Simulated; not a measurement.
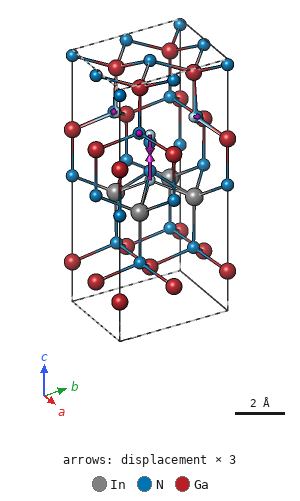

This is a relaxation of a defect cell of composition In₄Ga₁₁N₁₇. The starting structure is drawn faded, the final one solid; purple arrows show the displacements, magnified 3 times.

A ball-and-stick model of the cell of the calculation (origin shifted), seen slightly off an axis.

Case: N on a Ga site (c), charge +0, atoms relaxed at the host's cell.

The calculation used DFT PBE, scalar-relativistic, plane waves, PAW.

The input:
```yaml
crystal:
  lattice:
    - [-3.3035262119, 5.7218752431, 0.0]
    - [-3.3035262119, -5.7218752431, 0.0]
    - [0.0, 0.0, 10.8308181297]
  atoms:
    - { symbol: In, position: [0.0, 0.0, 0.9983060653] }
    - { symbol: In, position: [0.5, 0.0, 0.9983060653] }
    - { symbol: In, position: [0.0, 0.5, 0.9983060653] }
    - { symbol: In, position: [0.5, 0.5, 0.9983060653] }
    - { symbol: "N", position: [0.8333333333, 0.1666666667, 0.2591845611] }
    - { symbol: Ga, position: [0.3333333333, 0.1666666667, 0.2591845611] }
    - { symbol: Ga, position: [0.8333333333, 0.6666666667, 0.2591845611] }
    - { symbol: Ga, position: [0.3333333333, 0.6666666667, 0.2591845611] }
    - { symbol: Ga, position: [0.8333333333, 0.1666666667, 0.7380415982] }
    - { symbol: Ga, position: [0.3333333333, 0.1666666667, 0.7380415982] }
    - { symbol: Ga, position: [0.8333333333, 0.6666666667, 0.7380415982] }
    - { symbol: Ga, position: [0.3333333333, 0.6666666667, 0.7380415982] }
    - { symbol: Ga, position: [0.0, 0.0, 0.4984914258] }
    - { symbol: Ga, position: [0.5, 0.0, 0.4984914258] }
    - { symbol: Ga, position: [0.0, 0.5, 0.4984914258] }
    - { symbol: Ga, position: [0.5, 0.5, 0.4984914258] }
    - { symbol: "N", position: [0.8333333333, 0.1666666667, 0.079579219] }
    - { symbol: "N", position: [0.3333333333, 0.1666666667, 0.079579219] }
    - { symbol: "N", position: [0.8333333333, 0.6666666667, 0.079579219] }
    - { symbol: "N", position: [0.3333333333, 0.6666666667, 0.079579219] }
    - { symbol: "N", position: [0.8333333333, 0.1666666667, 0.5560907957] }
    - { symbol: "N", position: [0.3333333333, 0.1666666667, 0.5560907957] }
    - { symbol: "N", position: [0.8333333333, 0.6666666667, 0.5560907957] }
    - { symbol: "N", position: [0.3333333333, 0.6666666667, 0.5560907957] }
    - { symbol: "N", position: [0.0, 0.0, 0.3166178554] }
    - { symbol: "N", position: [0.5, 0.0, 0.3166178554] }
    - { symbol: "N", position: [0.0, 0.5, 0.3166178554] }
    - { symbol: "N", position: [0.5, 0.5, 0.3166178554] }
    - { symbol: "N", position: [0.0, 0.0, 0.7954894794] }
    - { symbol: "N", position: [0.5, 0.0, 0.7954894794] }
    - { symbol: "N", position: [0.0, 0.5, 0.7954894794] }
    - { symbol: "N", position: [0.5, 0.5, 0.7954894794] }
  host:
    lattice:
      - [3.3035262119, 0.0, 0.0]
      - [-1.6517631059, 2.8609376216, 0.0]
      - [0.0, 0.0, 10.8308181297]
    atoms:
      - { symbol: In, position: [0.0, 0.0, 0.9983060653] }
      - { symbol: Ga, position: [0.6666666667, 0.3333333333, 0.2591845611] }
      - { symbol: Ga, position: [0.6666666667, 0.3333333333, 0.7380415982] }
      - { symbol: Ga, position: [0.0, 0.0, 0.4984914258] }
      - { symbol: "N", position: [0.6666666667, 0.3333333333, 0.079579219] }
      - { symbol: "N", position: [0.6666666667, 0.3333333333, 0.5560907957] }
      - { symbol: "N", position: [0.0, 0.0, 0.3166178554] }
      - { symbol: "N", position: [0.0, 0.0, 0.7954894794] }
basis:
  ecutwfc: 420
  xc_grid: 2
kpoints:
  mp_grid: { grid: [3, 3, 2], shift: [0.0, 0.0, 0.5] }
hamiltonian:
  xc: pbe
scf:
  occupations: { method: gaussian, width: 0.01 }
output:
  forces: true
  stress: false
  eigenvalues: true
  charged_corrections:
    defect_position: [0.83333333, 0.16666667, 0.25918456]
    epsilon: [[12.1718, 0.0, 0.0], [0.0, 12.1718, 0.0], [0.0, 0.0, 12.6551]]
  write_density: true
  write_potential: true
  elf: true
  volumetric_format: npy
relax:
  adjacent_minimum: "off"
  f_tol: 0.025
  max_steps: 45
```

Run as
```bash
dft run input.yaml --threads 4 --pin off --max-ram 10240MiB --backend cpu --events-out ev --progress --plain --runs-dir out
```

Q: Atoms of which element are displaced furthest, and by how much?

A: Nitrogen: up to 0.40 Å, against 0.05 Å for gallium.

Q: What did the optimiser do to the structure, and how much energy did it gain?

A: Over 9 accepted moves (10 points after the start) the energy falls by 1.469 eV per cell of the calculation. The largest force component goes from 1.3 to 0.017 eV/Å. The line search rejected the trial step at point 3 of the run, counted from 0. The largest move is that of N17, 0.40 Å along +c. Largest moves by element: N 0.40 Å, Ga 0.05 Å, In 0.04 Å. The cell stays as it was. Near-neighbour distances that change, for instance: N5–N17 1.945 → 1.237 Å, In1–N17 2.101 → 2.313 Å, Ga6–N25 2.006 → 1.939 Å, Ga13–N25 1.970 → 1.927 Å. New near contacts form, among them: N5–N17 (1.95 → 1.24 Å). Among the angles between lasting bonds that change: In1–N17–In2 103.7° → 92.6°, N17–In3–N31 114.8° → 122.4°, Ga6–N26–Ga8 110.8° → 116.7°.

Limits of the set-up: the periodic images lie only 6.6 Å apart, so the values are limited by the cell's size.

Timing: the PBE relaxation behind this (32 atoms in its input) took 86 s of wall time on 4 threads of Intel Xeon 6975P-C (Granite Rapids), with a peak memory of 1.7 GiB. The machine was shared, and the program was a development build.
